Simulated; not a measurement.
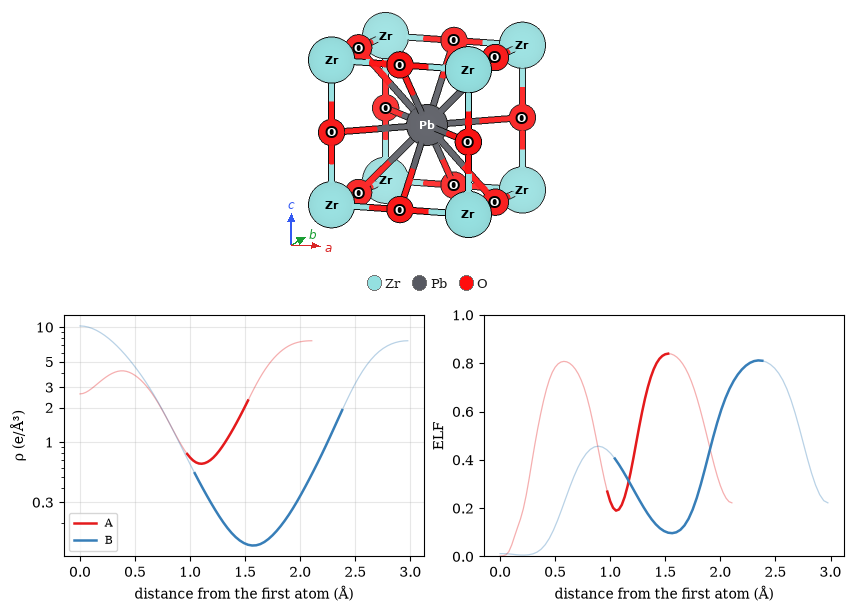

Figure. ZrPbO3. Valence charge density (pseudo) and electron localisation function along straight lines between neighbouring atoms. Thin, pale parts lie inside the atomic spheres. The structure is drawn too.

Space group Pm-3m; a structure from a database of computed crystals, not necessarily the ambient phase; computed pressure about −7 GPa in this cell.

All numbers below come from an electronic-structure code, DFT PBEsol, scalar-relativistic, plane waves, PAW.

In a PAW calculation such maps are meaningful between the atoms, not at the nuclei.

```xyz
5
Lattice="4.2089 0.0000 0.0000 0.0000 4.2089 0.0000 0.0000 0.0000 4.2089" Properties=species:S:1:pos:R:3 pbc="T T T"
Zr    0.0000    0.0000    0.0000
Pb    2.1045    2.1045    2.1045
O     2.1045    0.0000    0.0000
O     0.0000    0.0000    2.1045
O     0.0000    2.1045    0.0000
```

### Which curve belongs to which contact (Pb–O and Zr–O)? The first atom named is at distance zero.

Curve A: Zr–O (2.10 Å): ρ is about 0.67 e/Å³ halfway; the ELF peaks at about 0.85 in the valence shell of O, 0.6 Å from its nucleus, and drops to about 0.20 between the two atoms; no shared electron pair shows on this line. Curve B: Pb–O (2.98 Å): the density is about 0.13 e/Å³ at the midpoint; the ELF is about 0.10 at the midpoint; no shared electron pair shows on this line.

Timing: a run of the PBEsol single point behind this (5 atoms in its input) took 11 s of wall time on one thread of Arm Neoverse N1, with a peak memory of 0.37 GiB. Command: `dft run input.yaml --threads 1 --pin off --max-ram 2560MiB --backend cpu --events-out ev --progress --plain --runs-dir out`. The host was shared with other jobs. The program was a development build.
